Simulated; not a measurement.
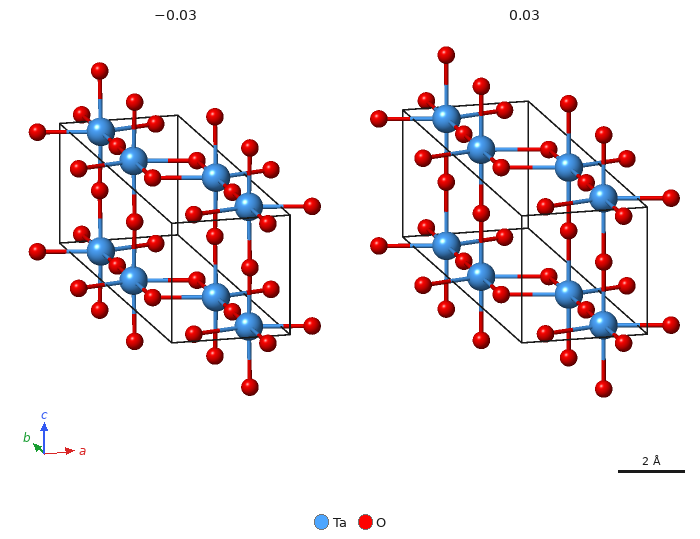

A crystal of Ta₂O₅ (set up in P2/m), under equal strain along all axes (cell held, atoms relaxed), with energies (extrapolated to zero smearing) counted from the relaxed crystal, which is the row at zero. The picture shows the first and the last member. The picture is a ball-and-stick view of the conventional cell (2 times the calculation's cell), seen slightly off an axis. Lengths and directions refer to the drawn axes.

Computed with an electronic-structure code: DFT r2SCAN, scalar-relativistic, plane waves, PAW. Set-up: plane-wave cutoff 500 eV; k-point mesh 6 × 6 × 4; occupations gaussian; smearing width 0.02 eV; no spin polarisation; atoms relaxed in a fixed cell; force threshold 0.008 eV/Å.

```csv
strain,energy (meV/atom),a (Å),b (Å),c (Å),band gap (eV)
−0.03,90.49,3.723,12.643,3.742,2.86
−0.015,?,?,?,?,?
0.0,0.00,3.838,13.034,3.858,2.69
0.015,19.80,3.895,13.230,3.916,2.57
0.03,75.57,3.953,13.425,3.974,2.45
```

**One row is withheld. What does the calculation give there?**

A parabola through three neighbouring rows (−0.03, 0.0, 0.015) gives, with Lagrange weights, (0.3333)(90.49) + (1.0000)(0.00) + (−0.3333)(19.80) = 23.56 meV/atom. The calculation gives 21.73 meV/atom (a = 3.780 Å, b = 12.839 Å, c = 3.800 Å). The estimate is 1.83 meV/atom too high. For the gap a parabola through the rows −0.03, 0.0, 0.015 gives 2.79 eV, and the calculation 2.79 eV (semilocal gaps, lower than measured ones as a rule). From the first member to the last: Ta–Ta 3.220 → 3.440 Å, O–Ta 1.921 → 2.050 Å, O–Ta 2.153 → 2.272 Å.

The whole series:

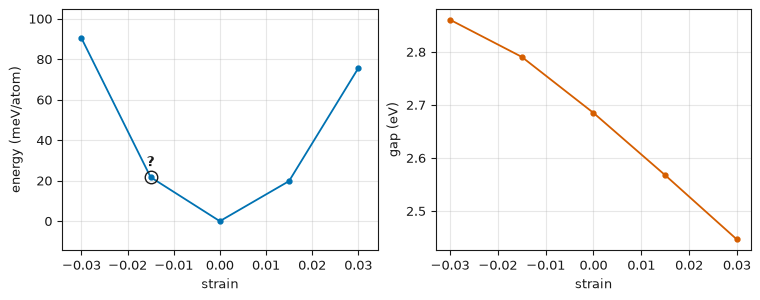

Each member starts from this one structure; whether another phase lies lower wasn't checked.

Wall time of the runs with 7 atoms in the input, where recorded: r2SCAN single point, 18 s on 2 threads of Arm Neoverse V1; r2SCAN relaxation (4 runs), 37 to 68 s each on 2 threads of virtual AMD Turin (Zen 5). Launch command: `dft run input.yaml --threads 2 --pin off --max-ram 5120MiB --backend cpu --events-out ev --progress --plain --runs-dir out`. The times give a sense of scale, and aren't a controlled comparison. The hosts were shared, and the program was a development build.
